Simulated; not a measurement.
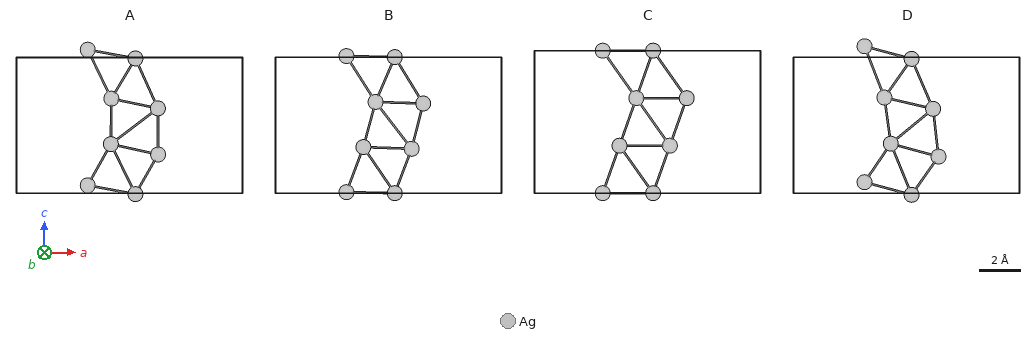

4 geometries from one relaxation of a wire of composition Ag, in shuffled order. The picture is a ball-and-stick view of the cell of the calculation, with the vacuum cut short, seen along the b axis.

Case: wire along [1 1 1], 9 atoms a period.

The calculation used DFT PBEsol, scalar-relativistic, plane waves, PAW. Settings: plane-wave cutoff 420 eV; k-point mesh 1 × 1 × 8; occupations gaussian; smearing width 0.05 eV; no spin polarisation; cell relaxed at fixed a, b, alpha, beta, gamma; force threshold 0.02 eV/Å; at most 45 steps.

Q: Put them in the order of the run, from the start to the converged end.

A: C, B, A, D. They are steps 0, 2, 4, 8, at +1.048 eV per cell of the calculation, +0.424 eV per cell of the calculation, +0.107 eV per cell of the calculation relative to the last. The largest moves relative to the centre of the atoms, 0.69 Å, are those of Ag atoms. Along the periodic axis the drawn cell goes c 7.022 → 6.697 Å (−4.6 %). Near-neighbour distances that change, for instance: Ag–Ag 4.054 → 2.701 Å, Ag–Ag 2.867 → 3.946 Å, Ag–Ag 2.867 → 2.679 Å, Ag–Ag 2.867 → 2.708 Å. New near contacts form, among them: Ag–Ag (4.05 → 2.70 Å). Near contacts open, among them: Ag–Ag (2.87 → 3.95 Å). Bond angles that change, for instance: Ag–Ag–Ag 180.0° → 144.7°, Ag–Ag–Ag 90.0° → 58.0°, Ag–Ag–Ag 120.0° → 89.0°. The energy falls by 1.048 eV per cell of the calculation in 7 accepted moves (8 points after the start). Largest force component: 0.77 eV/Å at the start, 0.011 eV/Å at the end. The SCF was repeated once at an unchanged geometry on a basis and grid sized afresh for the cell, which shifted the energy by 2.6 meV per cell of the calculation at most.

Limits of the set-up: the k-point mesh may be coarse for a cell with partly filled bands.

Cost: the PBEsol cell relaxation behind this (9 atoms in its input) took 2.4 min of wall time on 4 threads of Intel Xeon Platinum 8259CL (Skylake/Cascade Lake), with a peak memory of 2.3 GiB. Launch command: `dft run input.yaml --threads 4 --pin off --max-ram 11264MiB --backend cpu --events-out ev --progress --plain --runs-dir out`. The host was shared, so the time is rough. The program was a development build.
